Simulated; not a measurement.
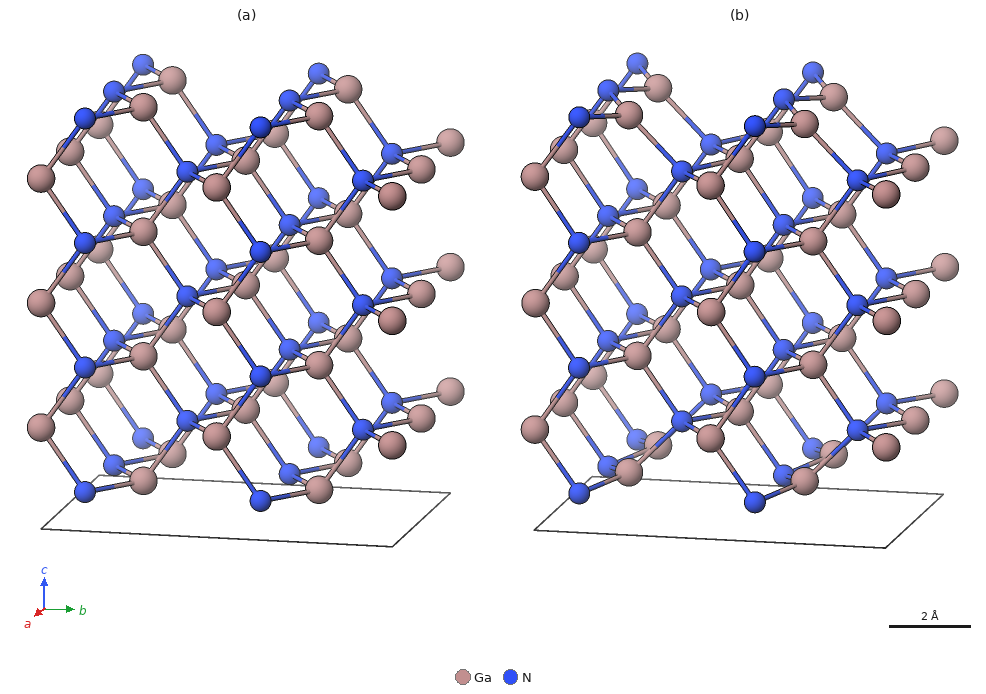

Left: a (1 1 0) slab of GaN as cut from the relaxed bulk. Right: the same structure after one change, at the same scale. A ball-and-stick model of the 2 × 2 repeat of the cell, outlined in the plane, without the vacuum, seen slightly off an axis.

The calculation used an electronic-structure code, DFT PBEsol, scalar-relativistic, plane waves, PAW. Set-up: plane-wave cutoff 420 eV; occupations gaussian; no spin polarisation. The k-mesh is chosen for each cell (10×10×10, 8×6×1). Smearing widths differ between the runs.

The atoms of the slab are relaxed at the bulk's in-plane cell.

Question: How do the computed properties respond?

Answer: The surface energy (mean of the two faces) falls from 2.46 to 1.94 J/m². The top spacing, between the GaN and GaN planes, goes from 1.59 to 1.47 Å (−7.5 %), the bottom one (GaN to GaN) from 1.59 to 1.47 Å (−7.5 %). The top plane rumples by 0.24 Å. The cell stays as it was. The largest moves relative to the layer's centre, 0.28 Å, are those of Ga atoms. By element the largest moves are Ga 0.28 Å, N 0.05 Å. Among the bonded contacts that change: Ga–N 1.948 → 1.844 to 1.986 Å.

Wall time of the runs, where recorded: PBEsol single point (2 runs, 2 to 14 atoms), 1 to 84 s each; PBEsol relaxation (14 atoms), 6.5 min. They ran on one thread of AMD EPYC 9R45 (Zen 5) or Intel Xeon at 2.7 GHz. Each time covers all that its run computed. The hosts were shared, and the program was a development build.
